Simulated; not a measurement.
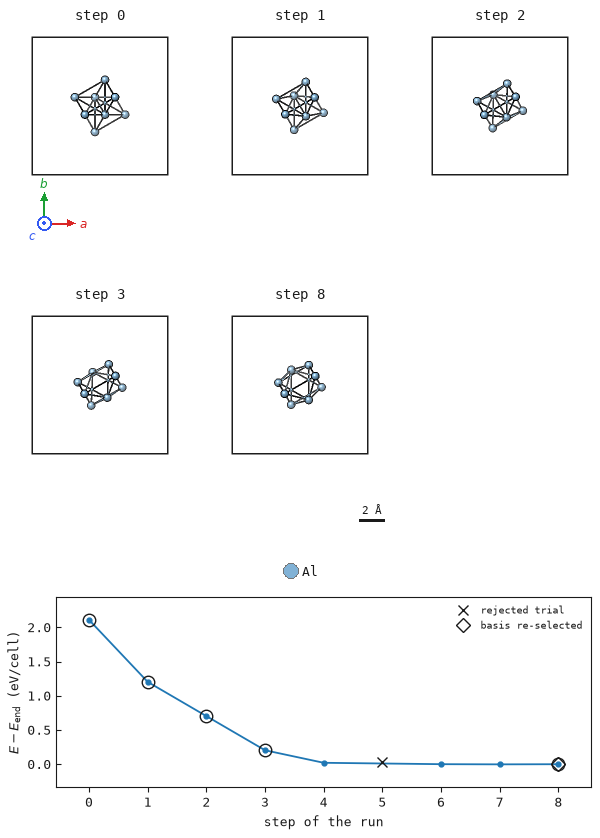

Frames of a relaxation of a wire of composition Al, marked on the history of the run. The picture is a ball-and-stick view of the cell of the calculation, with the vacuum cut short, seen along the c axis.

Case: wire along [1 1 1], 8 atoms a period.

Computed with DFT PBE, scalar-relativistic, plane waves, PAW. Settings: plane-wave cutoff 420 eV; k-point mesh 1 × 1 × 8; occupations gaussian; smearing width 0.05 eV; no spin polarisation; cell relaxed at fixed a, b, alpha, beta, gamma; force threshold 0.02 eV/Å; at most 45 steps.

Question: Describe the path.

Answer: After 6 accepted moves (8 points after the start) the energy has fallen by 2.110 eV per cell of the calculation. Largest force component: 0.58 eV/Å at the start, 0.012 eV/Å at the end. The line search rejected the trial step at point 5 of the run, counted from 0. The SCF was repeated once at an unchanged geometry on a basis and grid sized afresh for the cell, which shifted the energy by 2.0 meV per cell of the calculation at most. The largest moves relative to the structure's centre, 0.64 Å, are those of Al atoms. Along the periodic axis the drawn cell goes c 7.000 → 6.251 Å (−10.7 %). Among the contacts that change: Al–Al 4.041 → 2.674 Å, Al–Al 2.858 → 3.783 Å, Al–Al 2.858 → 2.519 Å, Al–Al 2.858 → 2.551 Å. Bond angles that change, for instance: Al–Al–Al 180.0° → 140.2°, Al–Al–Al 90.0° → 58.4°, Al–Al–Al 60.0° → 87.8°. The run took 32 s on 4 threads of Arm Neoverse V2 (shared host), peak memory 1.3 GiB. Energy changes below include the shifts from bases selected anew. From step 0 to 1: Al atoms move most (0.19 Å), energy −0.907 eV per cell of the calculation. From step 1 to 2: Al atoms move most (0.19 Å), energy −0.500 eV per cell of the calculation. From step 2 to 3: Al atoms move most (0.20 Å), energy −0.499 eV per cell of the calculation. From step 3 to 8: Al atoms move most (0.26 Å), energy −0.204 eV per cell of the calculation.

```csv
step,"E − E(0), meV/atom","largest force component, eV/Å",note
0,0.00,0.5832,
1,-113.34,0.4488,
2,-175.85,0.8960,
3,-238.28,0.4809,
4,-261.17,0.1413,
5,-260.58,0.2645,rejected
6,-263.72,0.0506,
7,-264.02,0.0125,
8,-263.77,0.0121,"same geometry, new basis"
```

Limits of the set-up: the k-point mesh may be coarse for a cell with partly filled bands.
